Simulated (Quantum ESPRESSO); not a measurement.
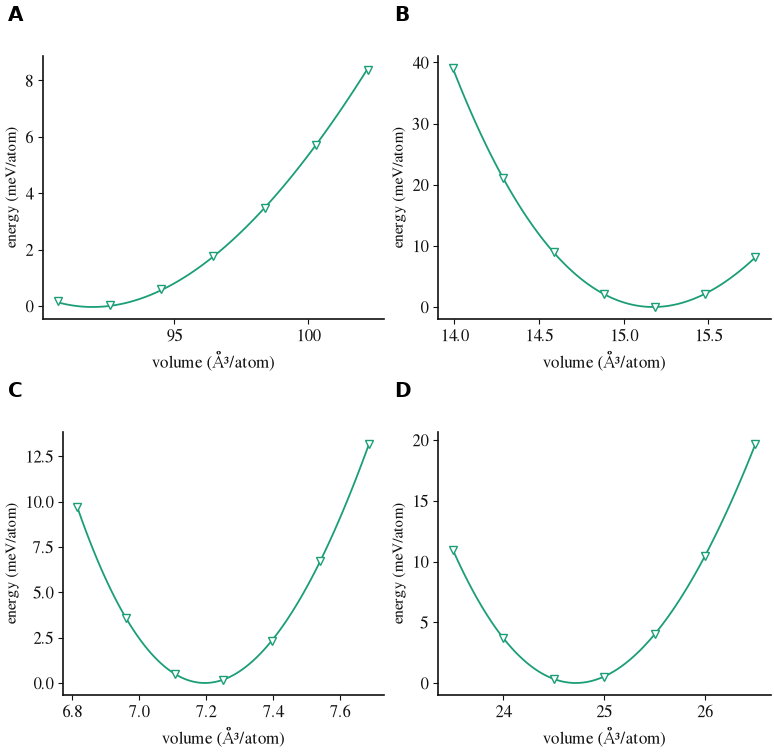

Each panel shows the energy against volume for one of these solids: MgRh, Pm-3m (No. 221); Rb, Fm-3m (No. 225); Sc, P6_3/mmc (No. 194); TiH₂, I4/mmm (No. 139).

Method: plane-wave DFT, no spin polarisation; energies at scaled volumes of the given cell, shape and fractions fixed, counted from the fit's minimum, third-order Birch-Murnaghan fit (Quantum ESPRESSO 7.5). Level: PBE.

> Match the panels to the solids.

A is Rb (energy from 0.04 meV/atom to 8.38 meV/atom, V0 91.95 Å³/atom, B0 2.8 GPa); B is MgRh (energy from 0.00 meV/atom to 39.03 meV/atom, V0 15.17 Å³/atom, B0 117 GPa); C is TiH₂ (energy from 0.18 meV/atom to 13.17 meV/atom, V0 7.196 Å³/atom, B0 141 GPa); D is Sc (energy from 0.33 meV/atom to 19.66 meV/atom, V0 24.72 Å³/atom, B0 54.3 GPa).

For Sc, limits of the calculation: the atomic fractions, and in a volume scan the shape, are frozen while scaling, which makes layered, chain and framework solids too stiff.

For TiH₂, limits of the calculation: the atomic fractions, and in a volume scan the shape, are frozen while scaling, which makes layered, chain and framework solids too stiff.

Timing: 4 timed runs behind this (PBE equation of state) took 69 s to 2.5 min of wall time each, on one thread of various Arm Neoverse and Intel Xeon processors. Launch command: `OMP_NUM_THREADS=1 pw.x -in pw.in > pw.out`. The hosts were shared, so the times are rough.
